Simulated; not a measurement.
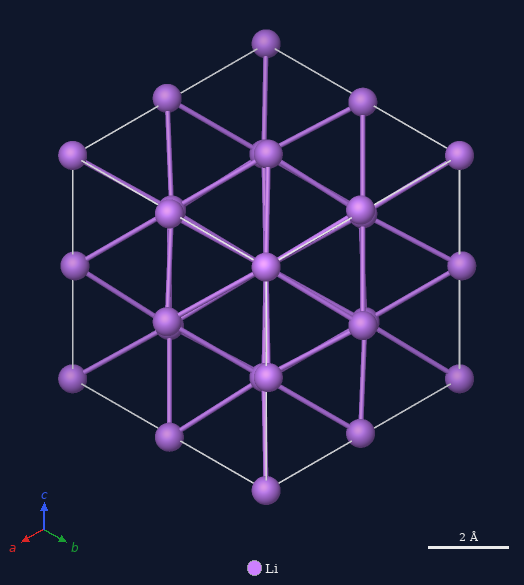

Ball-and-stick drawing of the structure, looking along [111]. The lines enclose the conventional unit cell; boundary atoms appear with their images.

Cell dimensions are a = 6.865 Å, b = 6.865 Å, c = 6.865 Å, α = 90.00°, β = 90.00°, γ = 90.00°.

The composition is Li.

> Which Bravais lattice does it have?

Body-centred cubic.

> To which atoms is each Li bonded?

Eight Li in a cubic arrangement at about 3.0 Å.

> Does the bonding give isolated units, chains, sheets or a framework?

The bonds build a three-dimensional framework.

The initial geometry was a structure listed in the Materials Project. The geometry is the end of a relaxation with DFT PBE, scalar-relativistic, plane waves, PAW.

The PBE cell relaxation behind this (8 atoms in its input) took 14 s on one thread (processor not recorded). The program was a development build.
